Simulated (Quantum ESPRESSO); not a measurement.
**Single-point calculation, with input and output: BaTiO$_{3}$**

- system: BaTiO$_{3}$ (Pm-3m, 5 atoms in the cell)
- method: Kohn-Sham DFT of a periodic cell, LDA, GBRV 1.5 LDA, no spin polarisation (Quantum ESPRESSO 7.5)

The structure derives from an entry of the Crystallography Open Database. The volume is scaled by 0.96.

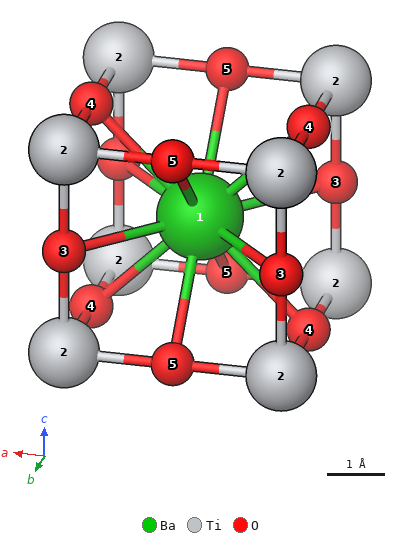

*The structure (ball-and-stick view of the cell of the calculation, seen at an oblique angle; atoms are numbered from 1 in the order of the input).*

## Summary

```csv
quantity,value
outcome,converged
space group (tolerance 0.01 Å),Pm-3m (221)
electrons treated,40
free energy,−3907.6753 eV
Fermi energy,11.468 eV
gap on the k-point mesh,1.85 eV
pressure,−1.01 GPa
hardware,"2 threads of Arm Neoverse V2, 24 GiB of memory available, shared host"
wall time,14 s (CPU time 27 s)
peak memory,0.44 GiB
```

## Notes

Notes on the run: negative rho.

## The input
```
&CONTROL
  calculation = 'scf'
  prefix = 'pwscf'
  outdir = './tmp'
  pseudo_dir = './pseudo'
  tstress = .true.
  disk_io = 'nowf'
/
&SYSTEM
  ibrav = 0
  nat = 5
  ntyp = 3
  ecutwfc = 45
  ecutrho = 360
  nbnd = 28
  occupations = 'smearing'
  smearing = 'fd'
  degauss = 0.00367493
/
&ELECTRONS
  conv_thr = 1d-09
  electron_maxstep = 120
  mixing_beta = 0.5
/
ATOMIC_SPECIES
Ba   137.3270 ba_lda_v1.uspp.F.UPF
Ti    47.8670 ti_lda_v1.4.uspp.F.UPF
O     15.9990 o_lda_v1.2.uspp.F.UPF
CELL_PARAMETERS angstrom
   3.9518582279    0.0000000000    0.0000000000
   0.0000000000    3.9518582279    0.0000000000
   0.0000000000    0.0000000000    3.9518582279
ATOMIC_POSITIONS crystal
Ba     0.5000000000    0.5000000000    0.5000000000
Ti     0.0000000000    0.0000000000    0.0000000000
O      0.0000000000    0.0000000000    0.5000000000
O      0.0000000000    0.5000000000    0.0000000000
O      0.5000000000    0.0000000000    0.0000000000
K_POINTS automatic
7 7 7 0 0 0
```

Run as:
```bash
OMP_NUM_THREADS=1 mpirun -n 2 pw.x -nk 2 -in pw.in > pw.out
```

## Output
```
This program is part of the open-source Quantum ESPRESSO suite
     for quantum simulation of materials; please cite
         "P. Giannozzi et al., J. Phys.:Condens. Matter 21 395502 (2009);
         "P. Giannozzi et al., J. Phys.:Condens. Matter 29 465901 (2017);
         "P. Giannozzi et al., J. Chem. Phys. 152 154105 (2020);
          URL
     in publications or presentations arising from this work. More details at

     Message from routine setup:
     using ibrav=0 with symmetry is DISCOURAGED, use correct ibrav instead

     K-points division:     npool     =       2
     Subspace diagonalization in iterative solution of the eigenvalue problem:
     a serial algorithm will be used

     G-vector sticks info
     --------------------
     sticks:   dense  smooth     PW     G-vecs:    dense   smooth      PW
     Sum        1597     793    241                47937    17071    2777

     Using Slab Decomposition

     bravais-lattice index     =            0
     lattice parameter (alat)  =       7.4679  a.u.
     unit-cell volume          =     416.4863 (a.u.)^3
     number of atoms/cell      =            5
     number of atomic types    =            3
     number of electrons       =        40.00
     number of Kohn-Sham states=           28
     kinetic-energy cutoff     =      45.0000  Ry
     charge density cutoff     =     360.0000  Ry
     scf convergence threshold =      1.0E-09
     mixing beta               =       0.5000
     number of iterations used =            8  plain     mixing
     Exchange-correlation= SLA  PZ   NOGX NOGC
                           (   1   1   0   0   0   0   0)

     celldm(1)=   7.467930  celldm(2)=   0.000000  celldm(3)=   0.000000
     celldm(4)=   0.000000  celldm(5)=   0.000000  celldm(6)=   0.000000

     crystal axes: (cart. coord. in units of alat)
               a(1) = (   1.000000   0.000000   0.000000 )
               a(2) = (   0.000000   1.000000   0.000000 )
               a(3) = (   0.000000   0.000000   1.000000 )

     reciprocal axes: (cart. coord. in units 2 pi/alat)
               b(1) = (  1.000000  0.000000  0.000000 )
               b(2) = (  0.000000  1.000000  0.000000 )
               b(3) = (  0.000000  0.000000  1.000000 )

     PseudoPot. # 1 for Ba read from file:
     ba_lda_v1.uspp.F.UPF
     Pseudo is Ultrasoft + core correction, Zval = 10.0
     Generated by new atomic code, or converted to UPF format
     Using radial grid of  907 points,  7 beta functions with:
                l(1) =   0
                l(2) =   0
                l(3) =   1
                l(4) =   1
                l(5) =   2
                l(6) =   2
                l(7) =   3
     Q(r) pseudized with  6 coefficients,  rinner =    1.700   1.700   1.700
                                                       1.700   1.700   1.700
                                                       1.700

     PseudoPot. # 2 for Ti read from file:
     ti_lda_v1.4.uspp.F.UPF
     Pseudo is Ultrasoft + core correction, Zval = 12.0
     Generated by new atomic code, or converted to UPF format
     Using radial grid of  851 points,  6 beta functions with:
                l(1) =   0
                l(2) =   0
                l(3) =   1
                l(4) =   1
                l(5) =   2
                l(6) =   2
     Q(r) pseudized with  6 coefficients,  rinner =    1.000   1.000   1.000
                                                       1.000   1.000

     PseudoPot. # 3 for O  read from file:
     o_lda_v1.2.uspp.F.UPF
     Pseudo is Ultrasoft + core correction, Zval =  6.0
     Generated by new atomic code, or converted to UPF format
     Using radial grid of  737 points,  5 beta functions with:
                l(1) =   0
                l(2) =   0
                l(3) =   1
                l(4) =   1
                l(5) =   2
     Q(r) pseudized with  8 coefficients,  rinner =    0.900   0.900   0.900
                                                       0.900   0.900

     atomic species   valence    mass     pseudopotential
     Ba               10.00   137.32700     Ba( 1.00)
     Ti               12.00    47.86700     Ti( 1.00)
     O                 6.00    15.99900     O ( 1.00)

     48 Sym. Ops., with inversion, found

   Cartesian axes

     site n.     atom                  positions (alat units)
         1        Ba     tau(   1) = (   0.5000000   0.5000000   0.5000000  )
         2        Ti     tau(   2) = (   0.0000000   0.0000000   0.0000000  )
         3        O      tau(   3) = (   0.0000000   0.0000000   0.5000000  )
         4        O      tau(   4) = (   0.0000000   0.5000000   0.0000000  )
         5        O      tau(   5) = (   0.5000000   0.0000000   0.0000000  )

     number of k points=    20  Fermi-Dirac smearing, width (Ry)=  0.0037
                       cart. coord. in units 2pi/alat
        k(    1) = (   0.0000000   0.0000000   0.0000000), wk =   0.0058309
        k(    2) = (   0.0000000   0.0000000   0.1428571), wk =   0.0349854
        k(    3) = (   0.0000000   0.0000000   0.2857143), wk =   0.0349854
        k(    4) = (   0.0000000   0.0000000   0.4285714), wk =   0.0349854
        k(    5) = (   0.0000000   0.1428571   0.1428571), wk =   0.0699708
        k(    6) = (   0.0000000   0.1428571   0.2857143), wk =   0.1399417
        k(    7) = (   0.0000000   0.1428571   0.4285714), wk =   0.1399417
        k(    8) = (   0.0000000   0.2857143   0.2857143), wk =   0.0699708
        k(    9) = (   0.0000000   0.2857143   0.4285714), wk =   0.1399417
        k(   10) = (   0.0000000   0.4285714   0.4285714), wk =   0.0699708
        k(   11) = (   0.1428571   0.1428571   0.1428571), wk =   0.0466472
        k(   12) = (   0.1428571   0.1428571   0.2857143), wk =   0.1399417
        k(   13) = (   0.1428571   0.1428571   0.4285714), wk =   0.1399417
        k(   14) = (   0.1428571   0.2857143   0.2857143), wk =   0.1399417
        k(   15) = (   0.1428571   0.2857143   0.4285714), wk =   0.2798834
        k(   16) = (   0.1428571   0.4285714   0.4285714), wk =   0.1399417
        k(   17) = (   0.2857143   0.2857143   0.2857143), wk =   0.0466472
        k(   18) = (   0.2857143   0.2857143   0.4285714), wk =   0.1399417
        k(   19) = (   0.2857143   0.4285714   0.4285714), wk =   0.1399417
        k(   20) = (   0.4285714   0.4285714   0.4285714), wk =   0.0466472

     Dense  grid:    47937 G-vectors     FFT dimensions: (  45,  45,  45)

     Smooth grid:    17071 G-vectors     FFT dimensions: (  32,  32,  32)

     Check: negative core charge=   -0.000007

     Initial potential from superposition of free atoms

     starting charge      38.9872, renormalised to      40.0000

     negative rho (up, down):  1.004E-01 0.000E+00
     Starting wfcs are   35 randomized atomic wfcs

     Self-consistent Calculation

     iteration #  1     ecut=    45.00 Ry     beta= 0.50
     Davidson diagonalization with overlap
     ethr =  1.00E-02,  avg # of iterations =  2.0

     negative rho (up, down):  9.447E-02 0.000E+00

     total energy              =    -286.90716155 Ry
     estimated scf accuracy    <       0.72140810 Ry

     iteration #  2     ecut=    45.00 Ry     beta= 0.50
     Davidson diagonalization with overlap
     ethr =  1.80E-03,  avg # of iterations =  2.0

     negative rho (up, down):  9.328E-02 0.000E+00

     total energy              =    -286.72147338 Ry
     estimated scf accuracy    <       2.77899038 Ry

     iteration #  3     ecut=    45.00 Ry     beta= 0.50
     Davidson diagonalization with overlap
     ethr =  1.80E-03,  avg # of iterations =  2.1

     negative rho (up, down):  9.157E-02 0.000E+00

     total energy              =    -287.20810945 Ry
     estimated scf accuracy    <       0.10227382 Ry

     iteration #  4     ecut=    45.00 Ry     beta= 0.50
     Davidson diagonalization with overlap
     ethr =  2.56E-04,  avg # of iterations =  1.7

     negative rho (up, down):  8.938E-02 0.000E+00

     total energy              =    -287.20402435 Ry
     estimated scf accuracy    <       0.02580834 Ry

     iteration #  5     ecut=    45.00 Ry     beta= 0.50
     Davidson diagonalization with overlap
     ethr =  6.45E-05,  avg # of iterations =  2.6

     negative rho (up, down):  8.920E-02 0.000E+00

     total energy              =    -287.20866440 Ry
     estimated scf accuracy    <       0.00066504 Ry

     iteration #  6     ecut=    45.00 Ry     beta= 0.50
     Davidson diagonalization with overlap
     ethr =  1.66E-06,  avg # of iterations =  5.0

     negative rho (up, down):  8.910E-02 0.000E+00

     total energy              =    -287.20882610 Ry
     estimated scf accuracy    <       0.00003972 Ry

     iteration #  7     ecut=    45.00 Ry     beta= 0.50
     Davidson diagonalization with overlap
     ethr =  9.93E-08,  avg # of iterations =  1.6

     negative rho (up, down):  8.912E-02 0.000E+00

     total energy              =    -287.20883412 Ry
     estimated scf accuracy    <       0.00000202 Ry

     iteration #  8     ecut=    45.00 Ry     beta= 0.50
     Davidson diagonalization with overlap
     ethr =  5.04E-09,  avg # of iterations =  2.0

     negative rho (up, down):  8.911E-02 0.000E+00

     total energy              =    -287.20883455 Ry
     estimated scf accuracy    <       0.00000002 Ry

     iteration #  9     ecut=    45.00 Ry     beta= 0.50
     Davidson diagonalization with overlap
     ethr =  4.52E-11,  avg # of iterations =  3.4

     negative rho (up, down):  8.912E-02 0.000E+00

     total energy              =    -287.20883456 Ry
     estimated scf accuracy    <          1.2E-09 Ry

     iteration # 10     ecut=    45.00 Ry     beta= 0.50
     Davidson diagonalization with overlap
     ethr =  3.12E-12,  avg # of iterations =  2.0

     negative rho (up, down):  8.912E-02 0.000E+00

     End of self-consistent calculation

          k = 0.0000 0.0000 0.0000 (  2103 PWs)   bands (ev):

   -45.1997 -21.7731 -21.7731 -21.7731 -13.9358  -6.0509  -5.3532  -5.3532
     0.8837   0.8837   0.8837   8.3159   8.3159   8.3159   9.3856   9.3856
     9.3856  10.4926  10.4926  10.4926  12.3546  12.3546  12.3546  14.8418
    14.8418  15.6279  15.6279  18.2680

          k = 0.0000 0.0000 0.1429 (  2104 PWs)   bands (ev):

   -45.1995 -21.7851 -21.7726 -21.7726 -13.9080  -6.0760  -5.3445  -5.3294
     0.9205   0.9205   0.9886   7.9542   8.2440   8.2440   9.1527   9.1527
     9.1949   9.9781  10.3365  10.3365  12.3830  12.7941  12.7941  14.8466
    15.3978  16.0157  16.0361  18.7650

          k = 0.0000 0.0000 0.2857 (  2112 PWs)   bands (ev):

   -45.1991 -21.8118 -21.7714 -21.7714 -13.8441  -6.2115  -5.3247  -5.1768
     1.0064   1.0064   1.2207   7.1619   8.0013   8.0013   8.8180   8.8312
     8.8312   9.1485  10.0739  10.0739  12.4484  13.6029  13.6029  14.8520
    16.3122  16.9048  17.0699  19.1681

          k = 0.0000 0.0000 0.4286 (  2116 PWs)   bands (ev):

   -45.1988 -21.8331 -21.7704 -21.7704 -13.7915  -6.3577  -5.3088  -4.9966
     1.0788   1.0788   1.4048   6.5493   7.7485   7.7485   8.5531   8.6372
     8.6984   8.6984   9.9014   9.9014  12.5028  14.1774  14.1774  14.8548
    16.8809  17.6811  18.1743  19.0264

          k = 0.0000 0.1429 0.1429 (  2115 PWs)   bands (ev):

   -45.1994 -21.7849 -21.7841 -21.7720 -13.8821  -6.0695  -5.3390  -5.3198
     0.8859   0.9590   1.1120   7.7259   8.0573   8.1977   8.6818   8.9309
     9.4080   9.6397  10.1501  10.2007  12.7575  12.8686  13.0421  15.1195
    15.7073  16.3521  16.4265  18.9940

          k = 0.0000 0.1429 0.2857 (  2119 PWs)   bands (ev):

   -45.1990 -21.8111 -21.7831 -21.7709 -13.8227  -6.1418  -5.3117  -5.2098
     0.9361   1.0491   1.2534   7.0667   7.7803   7.9984   8.1431   8.6145
     9.0610   9.4065   9.8424   9.9887  12.8537  13.6162  13.6693  15.2107
    16.5762  17.1399  17.4350  19.6202

          k = 0.0000 0.1429 0.4286 (  2116 PWs)   bands (ev):

   -45.1987 -21.8322 -21.7820 -21.7699 -13.7738  -6.2541  -5.2888  -5.0501
     1.0228   1.1252   1.3120   6.5033   7.6289   7.7328   7.7507   8.5025
     8.8044   9.4589   9.6429   9.6934  12.8972  14.1818  14.2032  15.2225
    17.1493  17.8720  18.5390  19.3518

          k = 0.0000 0.2857 0.2857 (  2115 PWs)   bands (ev):

   -45.1986 -21.8099 -21.8087 -21.7697 -13.7736  -6.0282  -5.3041  -5.2077
     0.8859   1.1493   1.2169   6.7987   7.3009   7.4363   7.9536   8.2113
     9.0169   9.4582   9.5591  10.1717  13.5629  13.7021  13.9842  15.5310
    17.3292  17.6993  18.4075  19.4910

          k = 0.0000 0.2857 0.4286 (  2125 PWs)   bands (ev):

   -45.1983 -21.8302 -21.8079 -21.7687 -13.7333  -6.0058  -5.2627  -5.1597
     0.9267   1.1079   1.2345   6.4109   6.8906   7.1452   7.7549   8.0842
     9.2127   9.2180   9.5344  10.2017  13.6497  14.1930  14.3721  15.6149
    17.9109  18.3234  19.3241  19.5235

          k = 0.0000 0.4286 0.4286 (  2126 PWs)   bands (ev):

   -45.1980 -21.8287 -21.8284 -21.7678 -13.7002  -5.7864  -5.2730  -5.2284
     0.8851   0.9427   1.3280   6.2411   6.4371   6.6766   7.7493   7.7736
     8.9449   9.5924   9.7258  10.4456  14.1876  14.2130  14.6229  15.7340
    18.5587  18.7230  18.9608  20.6885

          k = 0.1429 0.1429 0.1429 (  2115 PWs)   bands (ev):

   -45.1992 -21.7846 -21.7835 -21.7835 -13.8578  -6.0419  -5.3247  -5.3247
     0.8821   0.8821   1.2635   7.4949   8.0110   8.0110   8.6005   8.6005
     9.2606   9.5877  10.0699  10.0699  13.0291  13.0999  13.0999  15.7087
    15.7087  16.7031  16.7031  18.9349

          k = 0.1429 0.1429 0.2857 (  2126 PWs)   bands (ev):

   -45.1988 -21.8103 -21.7828 -21.7823 -13.8022  -6.0658  -5.2920  -5.2362
     0.8713   0.9221   1.3779   6.9575   7.6141   7.8591   8.1848   8.3088
     8.9228   9.5671   9.7951   9.9041  13.1418  13.6935  13.7180  15.7046
    16.7001  17.3841  17.6444  19.2565

          k = 0.1429 0.1429 0.4286 (  2127 PWs)   bands (ev):

   -45.1985 -21.8314 -21.7817 -21.7813 -13.7565  -6.1491  -5.2654  -5.0858
     0.8601   1.1017   1.3070   6.4673   7.3961   7.7215   7.7397   8.1907
     9.0535   9.4492   9.5809   9.6363  13.1944  14.2186  14.2385  15.6932
    17.3078  18.0682  18.6146  19.6817

          k = 0.1429 0.2857 0.2857 (  2127 PWs)   bands (ev):

   -45.1984 -21.8092 -21.8081 -21.7813 -13.7553  -5.9347  -5.2772  -5.2172
     0.7925   0.8218   1.3915   6.7173   7.2850   7.4182   7.9973   8.1578
     8.5739   9.5628   9.7516  10.0926  13.7291  13.8204  14.0381  16.1589
    17.3235  17.9099  18.4001  19.2270

          k = 0.1429 0.2857 0.4286 (  2124 PWs)   bands (ev):

   -45.1981 -21.8294 -21.8073 -21.7802 -13.7170  -5.8974  -5.2304  -5.1579
     0.7211   0.8921   1.2478   6.4019   6.9726   7.1780   7.7860   8.0907
     8.6442   9.4939   9.6714  10.1652  13.8252  14.2806  14.4206  16.2277
    17.9193  18.4942  19.1612  19.2558

          k = 0.1429 0.4286 0.4286 (  2122 PWs)   bands (ev):

   -45.1978 -21.8280 -21.8278 -21.7793 -13.6847  -5.6734  -5.2361  -5.1973
     0.7213   0.7268   1.1063   6.2513   6.6776   6.7791   7.8629   7.9048
     8.4074   9.7017   9.8229  10.4468  14.3106  14.3317  14.6736  16.3520
    18.5533  18.6033  19.0622  19.8705

          k = 0.2857 0.2857 0.2857 (  2136 PWs)   bands (ev):

   -45.1980 -21.8079 -21.8068 -21.8068 -13.7138  -5.7425  -5.2148  -5.2148
     0.5848   0.5848   1.2713   6.6426   7.2596   7.2596   7.6650   8.1197
     8.1197   9.8945   9.8945  10.0743  14.1518  14.1518  14.1627  17.2963
    17.2963  18.4849  18.4849  18.9219

          k = 0.2857 0.2857 0.4286 (  2127 PWs)   bands (ev):

   -45.1977 -21.8277 -21.8062 -21.8056 -13.6798  -5.6383  -5.1626  -5.1553
     0.4201   0.5825   0.9868   6.3890   7.0746   7.2492   7.3630   8.1334
     8.2235   9.7862  10.0626  10.1836  14.2460  14.5124  14.5420  17.2527
    18.0162  18.7068  18.7931  18.9884

          k = 0.2857 0.4286 0.4286 (  2126 PWs)   bands (ev):

   -45.1974 -21.8265 -21.8263 -21.8048 -13.6495  -5.4060  -5.1491  -5.1264
     0.3267   0.3728   0.6377   6.2460   6.6823   7.2471   7.4997   8.1123
     8.1616  10.0480  10.1225  10.4598  14.6129  14.6188  14.7921  17.4584
    18.3315  18.4424  18.6090  18.7537

          k = 0.4286 0.4286 0.4286 (  2158 PWs)   bands (ev):

   -45.1971 -21.8253 -21.8251 -21.8251 -13.6208  -5.1700  -5.0746  -5.0746
     0.1076   0.1076   0.2413   6.1124   6.6873   6.6873   8.0000   8.2051
     8.2051  10.4190  10.4190  10.5030  14.8913  14.8913  14.8930  17.7599
    17.7599  17.8322  18.6049  18.6049

     the Fermi energy is    11.4680 ev

!    total energy              =    -287.20883456 Ry
     estimated scf accuracy    <          3.6E-10 Ry
     smearing contrib. (-TS)   =      -0.00000000 Ry
     internal energy E=F+TS    =    -287.20883456 Ry

     The total energy is F=E-TS. E is the sum of the following terms:
     one-electron contribution =     -68.42778908 Ry
     hartree contribution      =      58.68013840 Ry
     xc contribution           =     -67.47413802 Ry
     ewald contribution        =    -209.98704585 Ry

     convergence has been achieved in  10 iterations

     Computing stress (Cartesian axis) and pressure

     negative rho (up, down):  8.912E-02 0.000E+00
          total   stress  (Ry/bohr**3)                   (kbar)     P=      -10.13
  -0.00006888   0.00000000   0.00000000          -10.13        0.00        0.00
   0.00000000  -0.00006888   0.00000000            0.00      -10.13        0.00
   0.00000000   0.00000000  -0.00006888            0.00        0.00      -10.13

=------------------------------------------------------------------------------=
   JOB DONE.
=------------------------------------------------------------------------------=
```

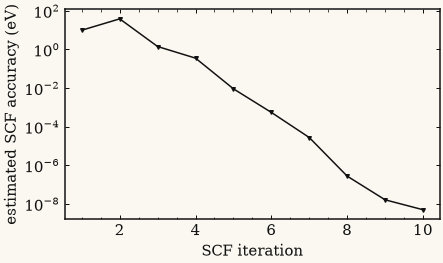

*Convergence of the self-consistent field: estimated SCF accuracy against the iteration.*

The field takes 10 iterations in all.
